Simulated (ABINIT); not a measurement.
# Run report: SnSe$_{2}$, geometry relaxation (part 1 of 3)

System: SnSe$_{2}$ (3 atoms in the cell).
Method: Kohn-Sham DFT of a periodic cell, LDA, PseudoDojo NC SR LDA v0.4.1 standard (ABINIT 10.8.3).

The structure derives from an entry of the Crystallography Open Database. The run did not end well.

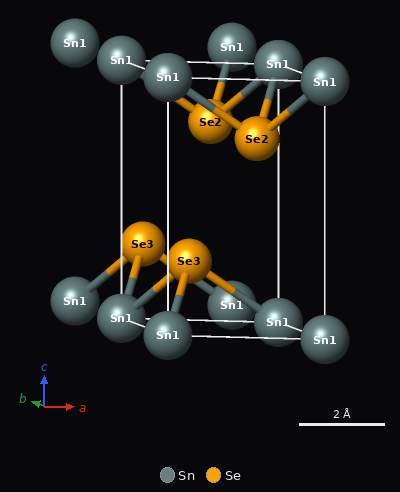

The input geometry (ball-and-stick view of the cell of the calculation, repeated 1 × 2 × 1, seen slightly off an axis; atoms are numbered from 1 in the order of the input). Near neighbours in the crystal (not all of them lie inside the picture): Sn has 6 Se at 2.68 Å; Se has 3 Sn at 2.68 Å.

Input:
```
# Pseudopotentials
pp_dirpath "./"
pseudos "Sn.upf, Se.upf"

# Structure
acell 3.811 3.811 6.136 Angstrom
rprim
     1.0000000000     0.0000000000     0.0000000000
    -0.5000000000     0.8660254038     0.0000000000
     0.0000000000     0.0000000000     1.0000000000
ntypat 2
znucl 50 34
natom 3
typat 1 2 2
chkprim 0
chksymtnons 0
tolsym 1.0e-6
xred
            0.0            0.0            0.0
            2/3            1/3   0.7510000000
            1/3            2/3   0.2490000000

# Plane-wave basis
ecut 43.0
ecutsm 0.5

# k points
kptopt 1
ngkpt 6 6 4
nshiftk 1
shiftk 0.0 0.0 0.0

# Exchange and correlation
ixc 7

# Bands and occupations
nband 28
occopt 3
tsmear 0.05 eV

# SCF cycle
nstep 80
tolvrs 1.0e-12

# Output
iomode 3
prteig 0
prtebands 0
prtwf 0
prtden 0

# Relaxation
ionmov 2
optcell 2
ntime 50
tolmxf 2.0e-5
dilatmx 1.08
```

Run on 1 thread of Arm Neoverse V2, 24 GiB of memory available, shared host.

Launched with:
```bash
abinit run.abi > log 2>&1
```

What the program printed:
```
.Version 10.8.3 of ABINIT
 Symmetries : space group P-3 m 1 (#164); Bravais hP (primitive hexag.)
================================================================================
 Values of the parameters that define the memory need of the present run
     intxc =       0    ionmov =       2      iscf =       7    lmnmax =       6
     lnmax =       6     mgfft =      75  mpssoang =       3    mqgrid =    3697
     natom =       3  nloc_mem =       1    nspden =       1   nspinor =       1
    nsppol =       1      nsym =      12    n1xccc =    2501    ntypat =       2
    occopt =       3   xclevel =       1
       mpw =        8862          nfft =      172800          nkpt =          24
================================================================================
================================================================================

--------------------------------------------------------------------------------
------------- Echo of variables that govern the present computation ------------
--------------------------------------------------------------------------------
 -outvars: echo values of preprocessed input variables --------
            acell      7.2017462658E+00  7.2017462658E+00  1.1595359509E+01 Bohr
              amu      1.18710000E+02  7.89600000E+01
          chkprim           0
      chksymtnons           0
          dilatmx      1.08000000E+00
             ecut      4.30000000E+01 Hartree
           ecutsm      5.00000000E-01 Hartree
           ionmov           2
              ixc           7
         kptrlatt        6    0    0      0    6    0      0    0    4
          kptrlen      4.32104776E+01
            natom           3
            nband          28
            ngfft          48      48      75
             nkpt          24
            nstep          80
             nsym          12
            ntime          50
           ntypat           2
           occopt           3
          optcell           2
           prtden           0
        prtebands           0
           prteig           0
            prtwf           0
            rprim      1.0000000000E+00  0.0000000000E+00  0.0000000000E+00
                      -5.0000000000E-01  8.6602540380E-01  0.0000000000E+00
                       0.0000000000E+00  0.0000000000E+00  1.0000000000E+00
          spgroup         164
           tolmxf      2.00000000E-05
           tolsym      1.00000000E-06
           tolvrs      1.00000000E-12
           tsmear      1.83746611E-03 Hartree
            typat      1  2  2
           xangst      0.0000000000E+00  0.0000000000E+00  0.0000000000E+00
                       1.9055000000E+00  1.1001409380E+00  4.6081360000E+00
                       1.0959915238E-16  2.2002818759E+00  1.5278640000E+00
            xcart      0.0000000000E+00  0.0000000000E+00  0.0000000000E+00
                       3.6008731329E+00  2.0789650726E+00  8.7081149909E+00
                       2.0711238163E-16  4.1579301453E+00  2.8872445176E+00
             xred      0.0000000000E+00  0.0000000000E+00  0.0000000000E+00
                       6.6666666667E-01  3.3333333333E-01  7.5100000000E-01
                       3.3333333333E-01  6.6666666667E-01  2.4900000000E-01
            znucl       50.00000   34.00000

================================================================================

 chkinp: Checking input parameters for consistency.

================================================================================
== DATASET  1 ==================================================================

--- !DatasetInfo
iteration_state: {dtset: 1, }
dimensions: {natom: 3, nkpt: 24, mband: 28, nsppol: 1, nspinor: 1, nspden: 1, mpw: 8862, }
cutoff_energies: {ecut:  43.0, pawecutdg:  -1.0, }
electrons: {nelect:   4.60000000E+01, charge:   0.00000000E+00, occopt:   3.00000000E+00, tsmear:   1.83746611E-03, }
meta: {optdriver: 0, ionmov: 2, optcell: 2, iscf: 7, paral_kgb: 0, }
...

 Exchange-correlation functional for the present dataset will be:
  LDA: Perdew-Wang 92 LSD fit to Ceperley-Alder data - ixc=7
  J.P.Perdew and Y.Wang, PRB 45, 13244 (1992)

 Real(R)+Recip(G) space primitive vectors, cartesian coordinates (Bohr,Bohr^-1):
 R(1)=  7.2017463  0.0000000  0.0000000  G(1)=  0.1388552  0.0801681  0.0000000
 R(2)= -3.6008731  6.2368952  0.0000000  G(2)=  0.0000000  0.1603362  0.0000000
 R(3)=  0.0000000  0.0000000 11.5953595  G(3)=  0.0000000  0.0000000  0.0862414
 Unit cell volume ucvol=  5.2082339E+02 bohr^3
 Angles (23,13,12)=  9.00000000E+01  9.00000000E+01  1.20000000E+02 degrees

 getcut: wavevector=  0.0000  0.0000  0.0000  ngfft=  48  48  75
         ecut(hartree)=     50.155   => boxcut(ratio)=   2.00182

--- Pseudopotential description ------------------------------------------------
- pspini: atom type   1  psp file is ./Sn.upf
  50.00000  14.00000  180309                  znucl, zion, pspdat
12 -1012 2 -1 1608                            pspcod,pspxc,lmax,lloc,mmax
     nproj     2     2     2

- pspini: atom type   2  psp file is ./Se.upf
  34.00000  16.00000  180309                  znucl, zion, pspdat
12 -1012 2 -1 1198                            pspcod,pspxc,lmax,lloc,mmax
     nproj     2     2     2

   4.10480650E+03                                ecore*ucvol(ha*bohr**3)
--------------------------------------------------------------------------------

================================================================================

=== [ionmov= 2] Broyden-Fletcher-Goldfarb-Shanno method (forces)
================================================================================

--- Iteration: ( 1/50) Internal Cycle: (1/1)
--------------------------------------------------------------------------------

---SELF-CONSISTENT-FIELD CONVERGENCE--------------------------------------------

--- !BeginCycle
iteration_state: {dtset: 1, itime: 1, icycle: 1, }
solver: {iscf: 7, nstep: 80, nline: 4, wfoptalg: 0, }
tolerances: {tolvrs: 1.00E-12, }
...

     iter   Etot(hartree)      deltaE(h)  residm     vres2
 ETOT  1  -318.92377007886    -3.189E+02 1.387E+00 8.013E+01
 ETOT  2  -320.97192841882    -2.048E+00 7.883E-02 3.051E+01
 ETOT  3  -320.97510829243    -3.180E-03 6.512E-03 2.535E+00
 ETOT  4  -320.97524210316    -1.338E-04 3.913E-03 5.087E-01
 ETOT  5  -320.97529655670    -5.445E-05 8.861E-04 1.673E-02
 ETOT  6  -320.97529768373    -1.127E-06 5.125E-04 5.541E-04
 ETOT  7  -320.97529771871    -3.498E-08 3.579E-04 7.964E-05
 ETOT  8  -320.97529772161    -2.901E-09 5.690E-04 1.473E-06
 ETOT  9  -320.97529772169    -7.617E-11 3.505E-04 7.448E-08
 ETOT 10  -320.97529772170    -1.285E-11 5.068E-04 1.527E-09
 ETOT 11  -320.97529772170     4.377E-12 2.783E-04 9.649E-11
 ETOT 12  -320.97529772169     4.377E-12 3.725E-04 3.392E-12
 ETOT 13  -320.97529772168     6.878E-12 1.876E-04 1.122E-13

 At SCF step   13       vres2   =  1.12E-13 < tolvrs=  1.00E-12 =>converged.

 Cartesian components of stress tensor (hartree/bohr^3)
  sigma(1 1)= -1.63207531E-05  sigma(3 2)=  0.00000000E+00
  sigma(2 2)= -1.63207536E-05  sigma(3 1)=  0.00000000E+00
  sigma(3 3)= -6.49585846E-05  sigma(2 1)=  0.00000000E+00

--- !ResultsGS
iteration_state: {dtset: 1, itime: 1, icycle: 1, }
comment   : Summary of ground state results
lattice_vectors:
- [  7.2017463,   0.0000000,   0.0000000, ]
- [ -3.6008731,   6.2368952,   0.0000000, ]
- [  0.0000000,   0.0000000,  11.5953595, ]
lattice_lengths: [   7.20175,    7.20175,   11.59536, ]
lattice_angles: [ 90.000,  90.000, 120.000, ] # degrees, (23, 13, 12)
lattice_volume:   5.2082339E+02
convergence: {deltae:  6.878E-12, res2:  1.122E-13, residm:  1.876E-04, diffor: null, }
etotal    :  -3.20975298E+02
entropy   :   0.00000000E+00
fermie    :   1.45681618E-01
cartesian_stress_tensor: # hartree/bohr^3
- [ -1.63207531E-05,   0.00000000E+00,   0.00000000E+00, ]
- [  0.00000000E+00,  -1.63207536E-05,   0.00000000E+00, ]
- [  0.00000000E+00,   0.00000000E+00,  -6.49585846E-05, ]
pressure_GPa:   9.5716E-01
xred      :
- [  0.0000E+00,   0.0000E+00,   0.0000E+00, Sn]
- [  6.6667E-01,   3.3333E-01,   7.5100E-01, Se]
- [  3.3333E-01,   6.6667E-01,   2.4900E-01, Se]
cartesian_forces: # hartree/bohr
- [ -0.00000000E+00,   4.60510367E-28,  -0.00000000E+00, ]
- [  5.98220515E-28,   1.15127592E-28,  -9.44970652E-03, ]
- [ -5.98220515E-28,  -5.75637959E-28,   9.44970652E-03, ]
force_length_stats: {min:   4.60510367E-28, max:   9.44970652E-03, mean:   6.29980434E-03, }
...

 Integrated electronic density in atomic spheres:
 ------------------------------------------------
 Atom  Sphere_radius  Integrated_density
    1        2.00000         10.50950226
    2        2.00000         13.25480963
    3        2.00000         13.25480963

---OUTPUT-----------------------------------------------------------------------

 Cartesian coordinates (xcart) [bohr]
  0.00000000000000E+00  0.00000000000000E+00  0.00000000000000E+00
  3.60087313291728E+00  2.07896507264484E+00  8.70811499093618E+00
  2.07112381627586E-16  4.15793014528968E+00  2.88724451763397E+00
 Reduced coordinates (xred)
  0.00000000000000E+00  0.00000000000000E+00  0.00000000000000E+00
  6.66666666666667E-01  3.33333333333333E-01  7.51000000000000E-01
  3.33333333333333E-01  6.66666666666667E-01  2.49000000000000E-01
 Cartesian forces (fcart) [Ha/bohr]; max,rms= 9.44971E-03 4.45463E-03 (free atoms)
 -0.00000000000000E+00  4.60510366831077E-28 -0.00000000000000E+00
  5.98220514583454E-28  1.15127591707769E-28 -9.44970651733529E-03
 -5.98220514583454E-28 -5.75637958538846E-28  9.44970651733529E-03
 Gradient of E wrt nuclear positions in reduced coordinates (gred)
 -0.00000000000000E+00 -2.87215490469801E-27 -0.00000000000000E+00
 -4.30823235704702E-27  1.43607745234901E-27  1.09572744318981E-01
  4.30823235704702E-27  1.43607745234901E-27 -1.09572744318981E-01
 Scale of Primitive Cell (acell) [bohr]
  7.20174626583456E+00  7.20174626583456E+00  1.15953595085702E+01
 Real space primitive translations (rprimd) [bohr]
  7.20174626583456E+00  0.00000000000000E+00  0.00000000000000E+00
 -3.60087313291728E+00  6.23689521793452E+00  0.00000000000000E+00
  0.00000000000000E+00  0.00000000000000E+00  1.15953595085702E+01
 Unitary Cell Volume (ucvol) [Bohr^3]=  5.20823392611178E+02
 Angles (23,13,12)= [degrees]
  9.00000000000000E+01  9.00000000000000E+01  1.19999999999554E+02
 Lengths [Bohr]
  7.20174626583456E+00  7.20174626593161E+00  1.15953595085702E+01
 Stress tensor in cartesian coordinates (strten) [Ha/bohr^3]
 -1.63207530888831E-05  0.00000000000000E+00  0.00000000000000E+00
  0.00000000000000E+00 -1.63207536321222E-05  0.00000000000000E+00
  0.00000000000000E+00  0.00000000000000E+00 -6.49585845746686E-05
 Total energy (etotal) [Ha]= -3.20975297721685E+02

--- Iteration: ( 2/50) Internal Cycle: (1/1)
--------------------------------------------------------------------------------

---SELF-CONSISTENT-FIELD CONVERGENCE--------------------------------------------

--- !BeginCycle
iteration_state: {dtset: 1, itime: 2, icycle: 1, }
solver: {iscf: 7, nstep: 80, nline: 4, wfoptalg: 0, }
tolerances: {tolvrs: 1.00E-12, }
...

     iter   Etot(hartree)      deltaE(h)  residm     vres2
 ETOT  1  -320.97273472233    -3.210E+02 2.731E-04 7.929E+01
 ETOT  2  -320.97532704908    -2.592E-03 1.106E-04 1.178E+00
 ETOT  3  -320.97547844713    -1.514E-04 5.595E-05 1.231E+00
 ETOT  4  -320.97552140045    -4.295E-05 4.864E-05 3.334E-02
 ETOT  5  -320.97552236669    -9.662E-07 2.535E-05 5.032E-04
 ETOT  6  -320.97552238194    -1.526E-08 2.285E-05 1.348E-05
 ETOT  7  -320.97552238275    -8.100E-10 1.213E-05 1.080E-06
 ETOT  8  -320.97552238282    -6.855E-11 1.107E-05 3.163E-08
 ETOT  9  -320.97552238282     3.638E-12 5.854E-06 2.551E-09
 ETOT 10  -320.97552238283    -7.390E-12 6.665E-06 9.177E-11
 ETOT 11  -320.97552238283    -2.274E-13 2.823E-06 6.995E-12
 ETOT 12  -320.97552238281     1.955E-11 4.886E-06 1.651E-13

 At SCF step   12       vres2   =  1.65E-13 < tolvrs=  1.00E-12 =>converged.

 Cartesian components of stress tensor (hartree/bohr^3)
  sigma(1 1)= -5.24917467E-06  sigma(3 2)=  0.00000000E+00
  sigma(2 2)= -5.24917521E-06  sigma(3 1)=  0.00000000E+00
  sigma(3 3)= -4.59078940E-05  sigma(2 1)=  0.00000000E+00

--- !ResultsGS
iteration_state: {dtset: 1, itime: 2, icycle: 1, }
comment   : Summary of ground state results
lattice_vectors:
- [  7.2052724,   0.0000000,   0.0000000, ]
- [ -3.6026362,   6.2399489,   0.0000000, ]
- [  0.0000000,   0.0000000,  11.6179561, ]
lattice_lengths: [   7.20527,    7.20527,   11.61796, ]
lattice_angles: [ 90.000,  90.000, 120.000, ] # degrees, (23, 13, 12)
lattice_volume:   5.2234948E+02
convergence: {deltae:  1.955E-11, res2:  1.651E-13, residm:  4.886E-06, diffor: null, }
etotal    :  -3.20975522E+02
entropy   :   0.00000000E+00
fermie    :   1.44321267E-01
cartesian_stress_tensor: # hartree/bohr^3
- [ -5.24917467E-06,   0.00000000E+00,   0.00000000E+00, ]
- [  0.00000000E+00,  -5.24917521E-06,   0.00000000E+00, ]
- [  0.00000000E+00,   0.00000000E+00,  -4.59078940E-05, ]
pressure_GPa:   5.5318E-01
xred      :
- [  3.6918E-29,   7.3836E-29,   0.0000E+00, Sn]
- [  6.6667E-01,   3.3333E-01,   7.5019E-01, Se]
- [  3.3333E-01,   6.6667E-01,   2.4981E-01, Se]
cartesian_forces: # hartree/bohr
- [  5.97927756E-28,   5.75356251E-28,  -2.89120579E-19, ]
- [ -2.98963878E-28,   4.02749376E-28,  -7.77422848E-03, ]
- [ -2.98963878E-28,  -9.78105627E-28,   7.77422848E-03, ]
force_length_stats: {min:   2.89120579E-19, max:   7.77422848E-03, mean:   5.18281898E-03, }
...

 Integrated electronic density in atomic spheres:
 ------------------------------------------------
 Atom  Sphere_radius  Integrated_density
    1        2.00000         10.50268214
    2        2.00000         13.25512887
    3        2.00000         13.25512887

---OUTPUT-----------------------------------------------------------------------
```

The LDA cell relaxation behind this (3 atoms in its input) was stopped at its time limit on one thread of Arm Neoverse V2.
